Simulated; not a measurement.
System: Hf, space group Im-3m, 1 atom in the cell.

```cif
data_structure
_symmetry_space_group_name_H-M 'Im-3m'
_symmetry_Int_Tables_number 229
_cell_length_a 3.6100
_cell_length_b 3.6100
_cell_length_c 3.6100
_cell_angle_alpha 90.000
_cell_angle_beta 90.000
_cell_angle_gamma 90.000
_cell_volume 47.05
loop_
_atom_site_label
_atom_site_type_symbol
_atom_site_symmetry_multiplicity
_atom_site_Wyckoff_symbol
_atom_site_fract_x
_atom_site_fract_y
_atom_site_fract_z
_atom_site_occupancy
Hf1 Hf 2 a 0.00000 0.00000 0.00000 1
```

DFT, PBE, all-electron PAW with datasets made for the crystal, scalar-relativistic, no spin polarisation, 16×16×16 k mesh, 400 eV cutoff, Fermi-Dirac smearing of 0.08 eV.

What will the band structure look like? The path is Γ–H–N–Γ–P–H–P–N.

A metal: 2 bands cross the Fermi level along this path. Bands cross the Fermi level on every line of the path. At P the nearest levels lie 0.64 eV below and 5.02 eV above the Fermi level.

Spin-orbit coupling is left out, which matters for Hf.

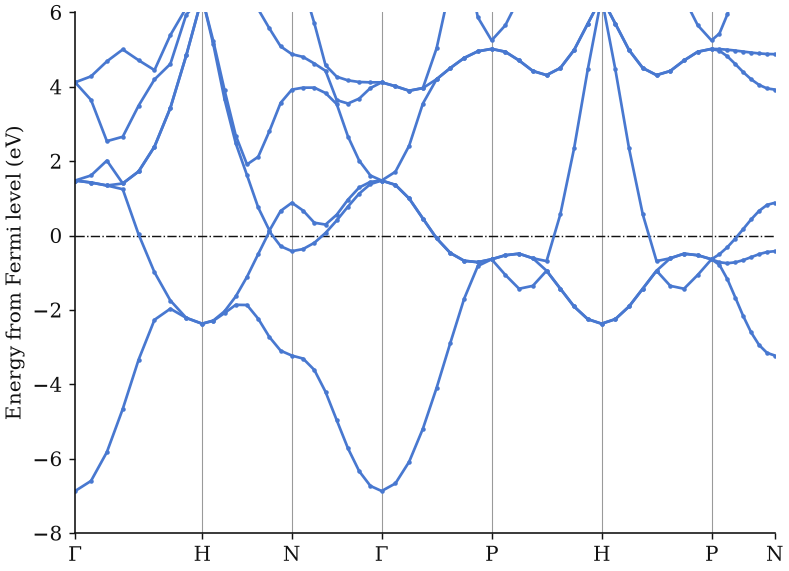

Band structure. Energies are counted from the Fermi level. The path runs straight from each named point to the next.

The run behind this took 17 s on one thread (processor not recorded). The program was a development build.
